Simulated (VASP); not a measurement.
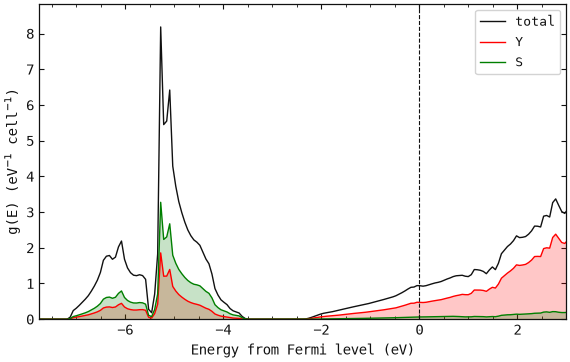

Write a caption that states what the plot shows.

Density of states of rocksalt YS, space group Fm-3m, 2 atoms in the primitive cell (cubic a = 5.487 Å). Computed with VASP: PBE, VASP PAW PBE potentials, release 64 (Y_sv, S), no spin polarisation, no spin-orbit coupling, 8×8×8 k mesh in the self-consistent step, 520 eV cutoff, Fermi-Dirac smearing of 0.01 eV. Energies are counted from the Fermi level. The partial curves are projected inside the PAW spheres; the rest of the total lies in parts that aren't drawn and between the spheres.

It is a metal. The density of states at the Fermi level is about 0.92 per eV and cell (mean within 0.25 eV), or 0.46 per atom. By projected weight, the states within 0.3 eV of the Fermi level are Y (88 %). The tallest peak in the window is at −5.3 eV; by projected weight it is S (65 %) and Y (35 %).

The density of states was taken on a 12×12×12 mesh with the tetrahedron method. An odd number of electrons without spin polarisation forces a metal.

The VASP run behind this (2 atoms in its input) needed 25 s of wall time on one MPI rank of Intel Xeon 6975P-C (Granite Rapids). The command was `mpirun -np 1 vasp_std > vasp.out`. The host was shared with other jobs, which can slow a run.
